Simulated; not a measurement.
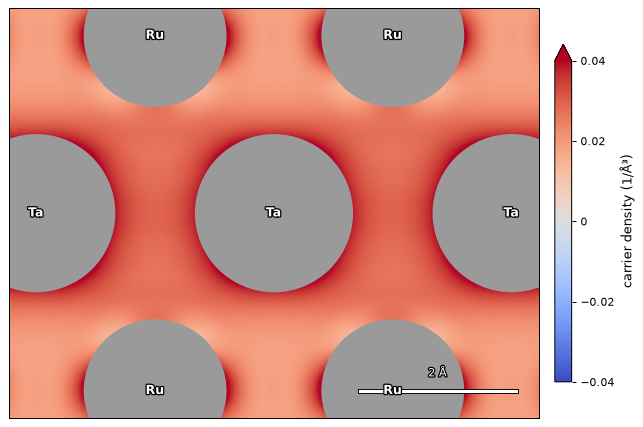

TaRu. Where the hole sits when 0.25 electron is taken from the 2-atom cell of the calculation (uniform compensating background, atoms fixed); the change of density for each carrier, counted positive where the carrier is: a map on the (011̄) plane of the conventional cell, with grey discs over the atomic cores. Cores are masked to 1.0 Å (Ta) and 0.9 Å (Ru).

Space group P4/mmm; the calculation finds a residual pressure of about −11 GPa at this fixed cell.

Method: DFT LDA, scalar-relativistic, plane waves, PAW.

In a PAW calculation such maps are meaningful between the atoms, not at the nuclei.

```xyz
2
Lattice="3.0530 0.0000 0.0000 0.0000 3.0530 0.0000 0.0000 0.0000 3.3890" Properties=species:S:1:pos:R:3 pbc="T T T"
Ta    1.5265    1.5265    1.6945
Ru    0.0000    0.0000    0.0000
```

Q: Where does the doped charge go?

A: Summed over atomic cells sized by the Bader volumes, the hole divides as Ru about 50 % and Ta about 50 %; these cells fill 45 % (Ta) and 55 % (Ru) of the volume, so no element is strongly preferred.
Over the whole cell, outside the cores, it is densest at the edge of the masked core of Ru.
The counter-flow of charge adds up to under 0.1 e for each carrier.
These are shares of the net change, screening included; the states that take the carrier can be more concentrated.
This is very heavy doping, far beyond the dilute limit.

Of two timed runs behind this (inputs of 2 atoms), the shorter took 24 s of wall time and the longer 25 s, on one thread of Arm Neoverse V1. Launch command: `dft run input.yaml --threads 1 --pin off --max-ram 2560MiB --backend cpu --events-out ev --progress --plain --runs-dir out`. The hosts were shared with other jobs. The program was a development build.
